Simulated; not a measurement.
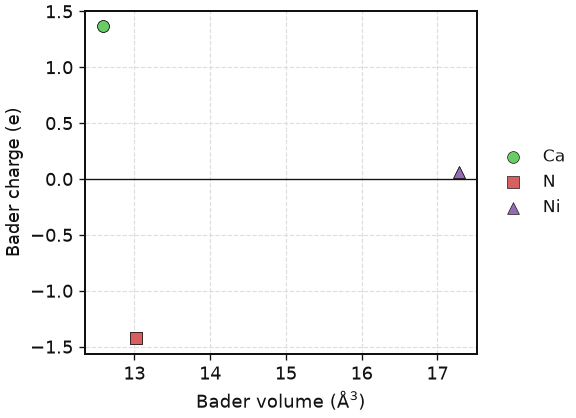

Bader charges of the atoms (positive: electrons lost), against the volumes of their basins.

Calculation on CaNiN, space group P4_2/mmc, 6 atoms in the cell.

DFT PBEsol, scalar-relativistic, plane waves, PAW, no spin polarisation, 10×10×6 k mesh, Gaussian smearing of 0.1 eV.

Question: Which way does charge flow, and how much?

Answer: The Bader charges are Ca +1.37 e, Ni +0.06 e and N −1.43 e. Summed over the cell, Ca gives up most (2.7 e) and N takes most (2.9 e).

Question: Which atoms take the most room?

Answer: Ni has the largest basins, 17.3 Å³ on average, and Ca the smallest, 12.6 Å³.

A run of the PBEsol single point behind this took 80 s of wall time on one thread of Intel Xeon Platinum 8488C (Sapphire Rapids). Shared host; development build.
